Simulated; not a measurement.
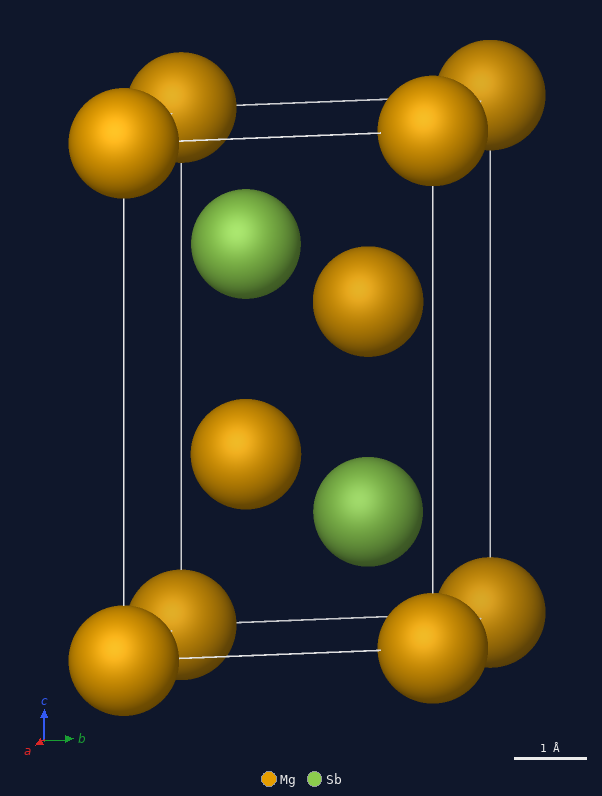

Shown here is a spheres-only view of the crystal, taken slightly off an axis. Lines trace the edges of the conventional unit cell. Cell: a = 4.59 Å, b = 4.59 Å, c = 7.27 Å, α = 90.00°, β = 90.00°, γ = 120.00°.

The structure comes from a structure as deposited in the Crystallography Open Database. Earlier steps of the study may have refined or changed the cell and positions. A calculation with the program used it as input.

Question: Explain the picture.

Answer: Its composition is Mg3Sb2. It belongs to space group P-3m1 (No. 164) and has a primitive hexagonal lattice. There are 5 atoms in the cell: 3 Mg, 2 Sb. Sb is coordinated by seven Mg at about 2.8 to 3.1 Å. Mg takes two kinds of site: 2d with four Sb in a tetrahedral arrangement at about 2.8 to 3.0 Å; 1a with six Sb in a distorted octahedral arrangement at about 3.1 Å.

Theory: DFT r2SCAN, scalar-relativistic, plane waves, PAW. Numerical settings: 500 eV cutoff, a 12×12×6 k-point grid, Gaussian smearing of 0.01 eV, no spin polarisation.

Question: Metal or not?

Answer: A semiconductor at this level, with a gap of 0.56 eV, indirect.

Question: State the Bader charges by element.

Answer: Mg +1.55 to +1.60 e; Sb -2.36 e.

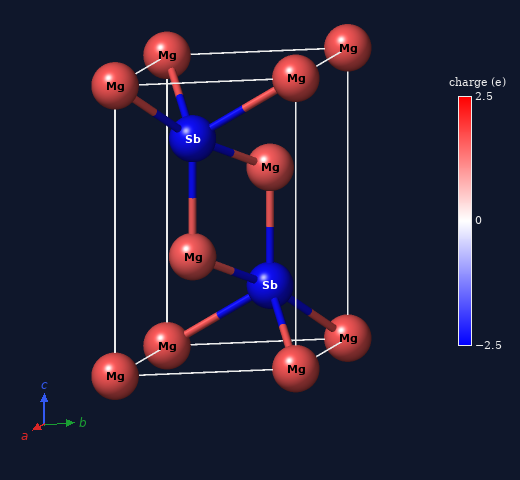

The atoms coloured by those charges. The run's cell of 5 atoms is drawn.

Question: Are forces and stress small enough to call this relaxed?

Answer: No. The largest force is 0.18 eV/Å, on Sb. The pressure is -0.9 GPa, so the cell would contract.

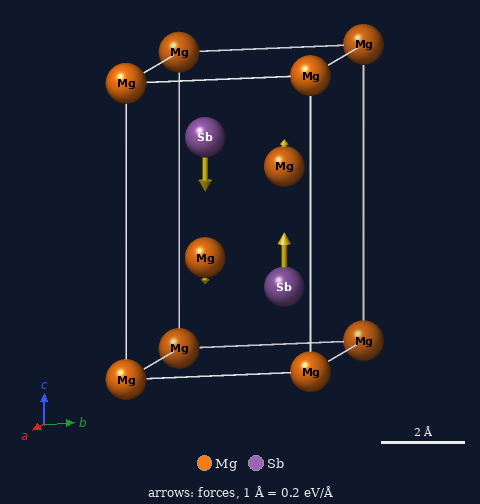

The forces as arrows. The run's cell of 5 atoms is drawn.

The r2SCAN single point behind this (5 atoms in its input) took 39 s of wall time on 2 threads of AMD EPYC 9B45 (Zen 5), with a peak memory of 1.5 GiB. The command was `dft run input.yaml --threads 2 --pin off --max-ram 5120MiB --backend cpu --events-out ev --progress --plain --runs-dir out`. The host was shared, so the time is rough. The program was a development build.
